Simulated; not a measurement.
Structure data:

```
CELL_PARAMETERS angstrom
2.44453 -0.00155 -0.03791
-1.22352 2.11166 -0.14523
0.43942 2.55531 45.78614
ATOMIC_POSITIONS crystal
C 0.49927 0.76658 0.78568
C 0.52612 0.26690 0.28660
C 0.47344 0.73278 0.71334
C 0.50131 0.23392 0.21432
C 0.80677 0.39946 0.71332
C 0.83462 0.90058 0.21430
C 0.16594 0.09991 0.78570
C 0.19278 0.60024 0.28662
```

Question: Describe what this structure looks like.

Answer: The element is carbon. The cell holds eight atoms. C is linked to three C in a trigonal planar arrangement at 1.41 Å. The contacts within bonding distance build C layers parallel to (001).

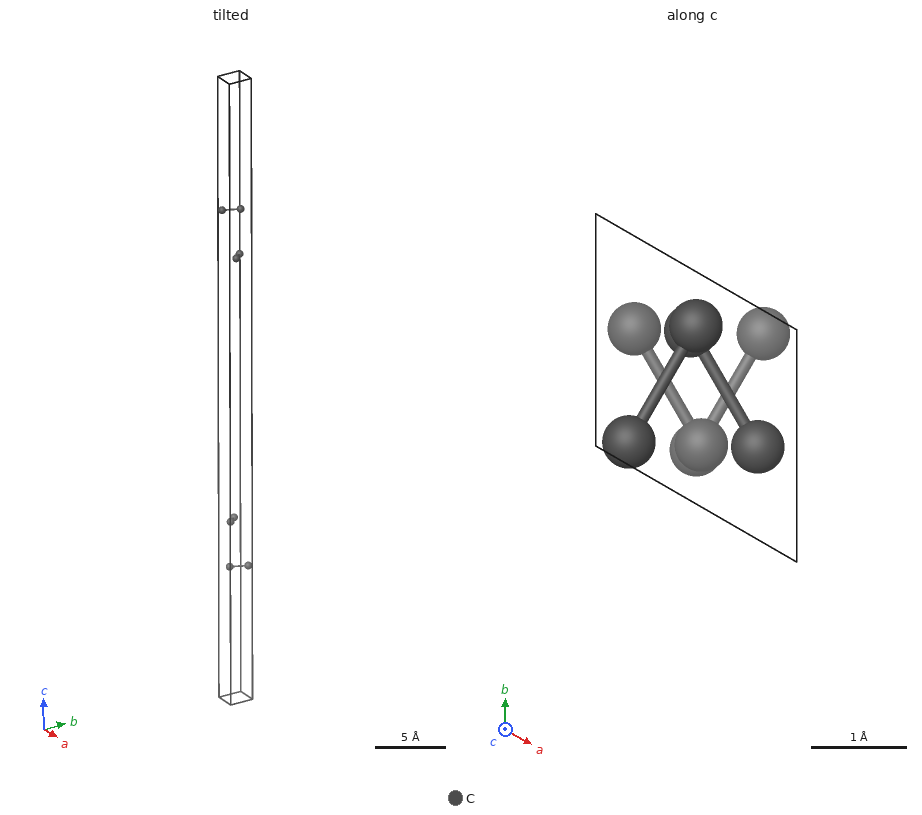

Shown here is a ball-and-stick view of the crystal, taken slightly off an axis and along the c axis. The cell (the run's own, in a reduced setting) is outlined; an atom on or near a face, edge or corner is repeated at each equivalent position.

Its origin is a structure listed in the Materials Project. Atoms and cell were optimised with DFT LDA, scalar-relativistic, plane waves, PAW.
